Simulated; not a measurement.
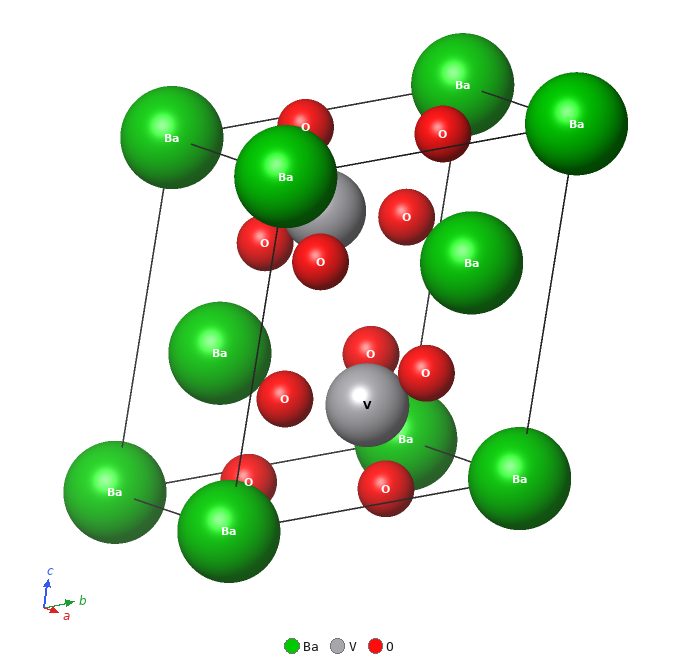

The crystal in a spheres-only representation, seen slightly off an axis. The edges of the cell (the run's own, in a reduced setting) are marked.

```
CELL_PARAMETERS angstrom
-2.89365 5.01195 0.00000
-5.78730 0.00000 0.00000
-2.89365 1.67065 7.10286
ATOMIC_POSITIONS crystal
Ba 0.00000 0.00000 0.00000
Ba 0.79470 0.79470 0.61590
Ba 0.20530 0.20530 0.38410
V 0.59240 0.59240 0.22280
V 0.40760 0.40760 0.77720
O 0.67200 0.67200 0.98400
O 0.32800 0.32800 0.01600
O 0.27360 0.27360 0.69260
O 0.76020 0.27360 0.69260
O 0.27360 0.76020 0.69260
O 0.72640 0.72640 0.30740
O 0.72640 0.23980 0.30740
O 0.23980 0.72640 0.30740
```

Computational set-up: DFT, PAW plane waves, r2SCAN, wavefunction cutoff 500 eV, k-points about 0.26 Å⁻¹ apart, Fermi-Dirac smearing of 0.022 eV, no spin polarisation.

> Give the Bader charge of each element.

Ba +1.64 e; V +2.21 e; O -1.17 to -1.14 e.

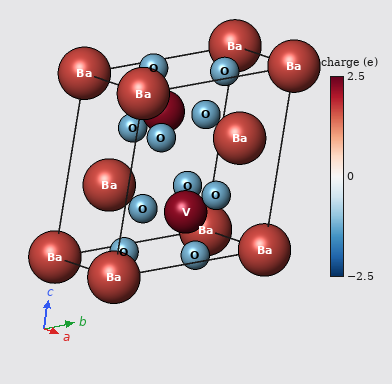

The atoms coloured by those charges.

The geometry is that of a structure as deposited in the Crystallography Open Database, scaled to 99.8 % of the listed volume, without relaxation. It was the input of a calculation with the program.

At this level of theory the cell isn't at rest (forces up to 0.8 eV/Å), so its distances can differ from those at equilibrium, the more so the softer the solid.

Timing: the run behind this (13 atoms in its input) took 2.2 min (wall time) on one thread (processor not recorded). The program was a development build.
